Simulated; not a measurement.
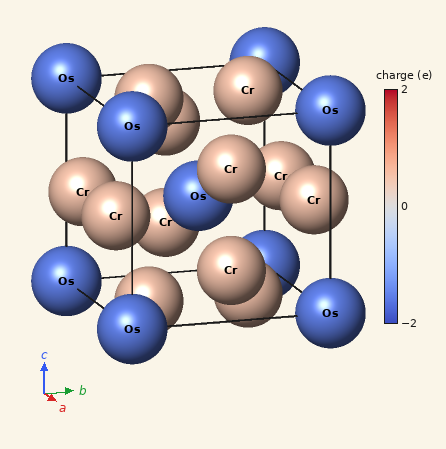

View slightly off an axis, drawn as a spheres-only model. The simulation cell is outlined; an atom on or near a face, edge or corner is repeated at each equivalent position. The atoms of this Cr3Os cell are coloured by their Bader charge.

Setup: DFT, PAW plane waves, PBE; an energy cutoff of 420 eV, Brillouin-zone sampling on a 7×7×7 mesh, Fermi-Dirac smearing of 0.1 eV, no spin polarisation (a spin-restricted run, not always the ground state).

### Interpret the colouring.

Most positive: Cr; most negative: Os. Charges: about Cr +0.5 e; Os -1.5 e.

Provenance: a structure as deposited in the Crystallography Open Database, scaled to 97.2 % of the listed volume; not relaxed. An electronic-structure calculation with the program was run on it.

Cost: the run behind this (8 atoms in its input) needed 52 s of wall time on one thread (processor not recorded). The program was a development build.
